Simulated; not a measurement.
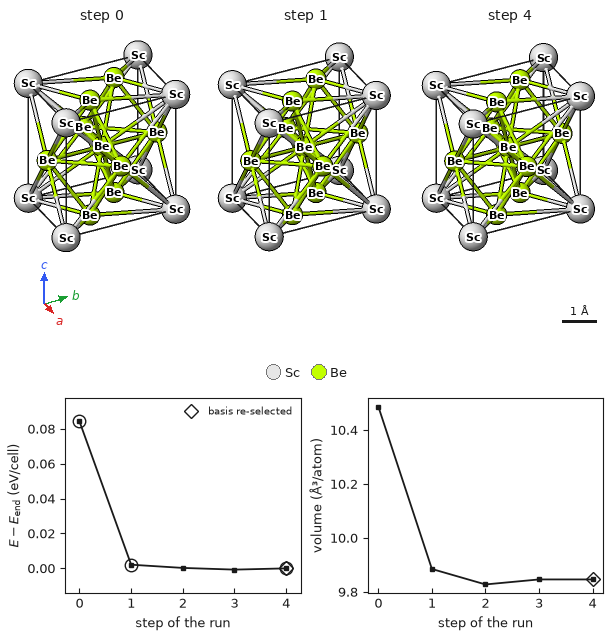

Frames of a relaxation of solid ScBe$_{5}$ (set up in P6/mmm) (coarse preliminary run), marked on the history of the run. The picture is a ball-and-stick view of the cell of the calculation, seen slightly off an axis.

The calculation used DFT PBE+D3(BJ), scalar-relativistic, plane waves, PAW.

Input file:
```yaml
crystal:
  lattice:
    - [4.53656054, 0.0, 0.0]
    - [-2.26828027, 3.92877674, 0.0]
    - [0.0, 0.0, 3.53031111]
  atoms:
    - { symbol: Sc, position: [0.0, 0.0, 0.0] }
    - { symbol: Be, position: [0.33333334, 0.66666669, 0.0] }
    - { symbol: Be, position: [0.66666669, 0.33333334, 0.0] }
    - { symbol: Be, position: [0.5, 0.0, 0.5] }
    - { symbol: Be, position: [0.5, 0.5, 0.5] }
    - { symbol: Be, position: [0.0, 0.5, 0.5] }
basis:
  ecutwfc: 420
kpoints:
  mp_grid: { grid: [6, 6, 6] }
hamiltonian:
  xc: pbe
  dispersion: d3bj
scf:
  occupations: { method: gaussian, width: 0.1 }
  lower_state_search: "off"
output:
  forces: true
  stress: true
  eigenvalues: true
relax:
  adjacent_minimum: "off"
  f_tol: 0.04
  max_steps: 70
  cell: { stress_tol: 0.4 }
```

Command:
```bash
dft run input.yaml --threads 1 --pin off --max-ram 2048MiB --backend cpu --events-out ev --progress --plain --runs-dir out
```

### Describe the path.

The atoms keep their places relative to the cell (all moves are under 0.005 Å). The drawn cell changes as follows: a = b 4.537 → 4.436 Å (−2.2 %), c 3.530 → 3.467 Å (−1.8 %); the volume changes by −6.1 %. Near-neighbour distances that change, for instance: Sc1–Be4 2.874 → 2.815 Å, Sc1–Be2 2.619 → 2.561 Å, Be4–Be5 2.268 → 2.218 Å, Be2–Be4 2.198 → 2.155 Å. The space group stays P6/mmm (No. 191). After 3 accepted moves (4 points after the start) the energy has fallen by 84.3 meV per cell of the calculation. All forces vanish by symmetry, so only the cell relaxes. The pressure goes from −6.65 to −0.02 GPa. At 1 point the geometry stayed and the basis and grid were re-selected for the new cell (energy shift of 0.7 meV per cell of the calculation at most each time). Energy changes below include the shifts from bases selected anew. From step 0 to 1: volume −5.7 %, energy −82.2 meV per cell of the calculation. From step 1 to 4: volume −0.4 %, energy −2.1 meV per cell of the calculation.

```csv
step,"E − E(0), meV/atom","pressure, GPa","volume, Å³/atom",note
0,0.00,-6.65,10.487,
1,-13.69,-0.49,9.885,
2,-14.00,0.24,9.828,
3,-14.16,-0.01,9.846,
4,-14.04,-0.02,9.846,"same geometry, new basis"
```

The PBE+D3(BJ) cell relaxation behind this (6 atoms in its input) took 11 s (wall time) on one thread of Arm Neoverse V1, with a peak memory of 0.34 GiB. The host was shared with other jobs. The program was a development build.
